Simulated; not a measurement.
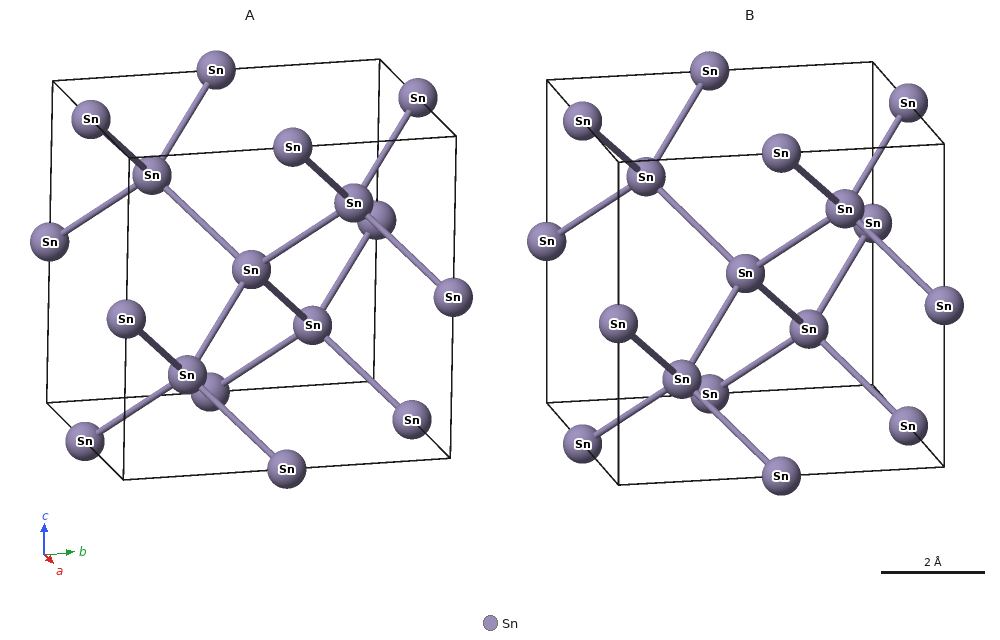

Two geometries of a crystal of Sn (set up in Fd-3m): one is the relaxed structure, the other was perturbed away from it. Style: ball-and-stick. Shown: the conventional cell (4 times the calculation's cell), slightly off an axis. Lengths and directions refer to the drawn axes.

Computed with DFT, LDA, all-electron PAW with datasets made for the crystal, scalar-relativistic. Set-up: plane-wave cutoff 240 eV; k-point mesh 9 × 9 × 9; occupations fermi dirac; smearing width 0.03 eV; no spin polarisation.

Q: Which is the distorted one, and what does the distortion cost?

A: Structure A is the perturbed one. The cell is strained by +3.0 % along [1 1 1] and −1.5 % across it (volume −0.1 %), the atoms keeping their fractional coordinates. No relaxation follows. Energy change: +13.0 meV per atom. The pressure goes from −0.4 to −0.2 GPa. The principal stresses (compression positive) are −2.9 GPa along [1 1 1] and 1.2 GPa across it. The largest forces, 0.39 eV/Å, act on 2 Sn atoms of the calculation's cell. Some distances before and after: Sn–Sn 2.811 → 2.783 to 2.895 Å. The space group (tolerance 0.01 Å) goes from Fd-3m (No. 227) to R-3m (No. 166).

Cost: of two timed runs behind this (inputs of 2 atoms), the shorter took 8.3 s of wall time and the longer 14 s, on one thread of Arm Neoverse V1 or Arm Neoverse V2. Launch command: `dft run input.yaml --threads 1 --pin off --max-ram 3072MiB --backend cpu --events-out ev --progress --plain --runs-dir out`. The hosts were shared with other jobs. The program was a development build.
